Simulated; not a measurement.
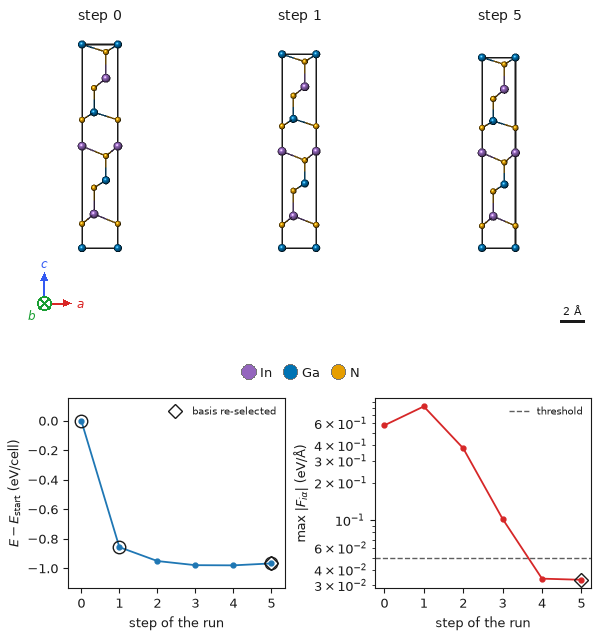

Frames of a relaxation of a crystal of InGaN2 (a generated structure, set up in R3m) (coarse preliminary run), marked on the history of the run. Style: ball-and-stick. Shown: the conventional cell (3 times the calculation's cell), along the b axis. Lengths and directions refer to the drawn axes.

Case: P → N on all its sites, cell and atoms relaxed.

Level of theory: DFT PBEsol, scalar-relativistic, plane waves, PAW.

Input
```yaml
crystal:
  lattice:
    - [1.7976268199, 1.0378603284, 5.8993705653]
    - [-1.7976268199, 1.0378603284, 5.8993705653]
    - [0.0, -2.0757206568, 5.8993705653]
  atoms:
    - { symbol: In, position: [0.5007126256, 0.5007126256, 0.5007126256] }
    - { symbol: Ga, position: [6.39493e-05, 6.39493e-05, 6.39493e-05] }
    - { symbol: "N", position: [0.1193631402, 0.1193631402, 0.1193631402] }
    - { symbol: "N", position: [0.629859285, 0.629859285, 0.629859285] }
basis:
  ecutwfc: 420
kpoints:
  mp_grid: { grid: [6, 6, 6] }
hamiltonian:
  xc: pbesol
scf:
  occupations: { method: gaussian, width: 0.1 }
output:
  forces: true
  stress: true
  eigenvalues: true
relax:
  adjacent_minimum: "off"
  f_tol: 0.05
  max_steps: 60
  cell: { stress_tol: 0.5 }
```

Launched with:
```bash
dft run input.yaml --threads 1 --pin off --max-ram 2560MiB --backend cpu --events-out ev --progress --plain --runs-dir out
```

> What happens along the run?

N3 moves most relative to the cell: 0.040 Å along −c. Largest moves by element: N 0.040 Å, Ga 0.014 Å, In 0.002 Å. Cell: a = b 3.595 → 3.353 Å (−6.7 %), c 17.698 → 16.549 Å (−6.5 %). Volume −18.7 %. Near-neighbour distances that change, for instance: Ga2–N3 2.111 → 1.920 Å, Ga2–N4 2.176 → 2.026 Å, In1–N3 2.243 → 2.107 Å, In1–N4 2.286 → 2.167 Å. The space group stays R3m (No. 160). The energy falls by 0.966 eV per cell of the calculation in 4 accepted moves (5 points after the start). Largest force component: 0.58 eV/Å at the start, 0.033 eV/Å at the end. Pressure: −20.08 GPa at the start and −0.34 GPa at the end. At 1 point the geometry stayed and the basis and grid were re-selected for the new cell (energy shift of 13.2 meV per cell of the calculation at most each time). Energy changes below include the shifts from bases selected anew. From step 0 to 1: In1 moves most (0.02 Å), volume −13.7 %, energy −0.856 eV per cell of the calculation. From step 1 to 5: N3 moves most (0.05 Å), volume −5.8 %, energy −0.110 eV per cell of the calculation.

```csv
step,"E − E(0), meV/atom","largest force component, eV/Å","pressure, GPa","volume, Å³/atom",note
0,0.00,0.5795,-20.08,16.510,
1,-213.91,0.8222,-7.53,14.249,
2,-237.44,0.3790,5.08,13.013,
3,-244.45,0.1026,-0.57,13.479,
4,-244.75,0.0339,0.01,13.428,
5,-241.46,0.0332,-0.34,13.428,"same geometry, new basis"
```

Cost: the PBEsol cell relaxation behind this (4 atoms in its input) needed 25 s (wall time) on one thread of Arm Neoverse V2, with a peak memory of 0.38 GiB. The host was shared, so the time is rough. The program was a development build.
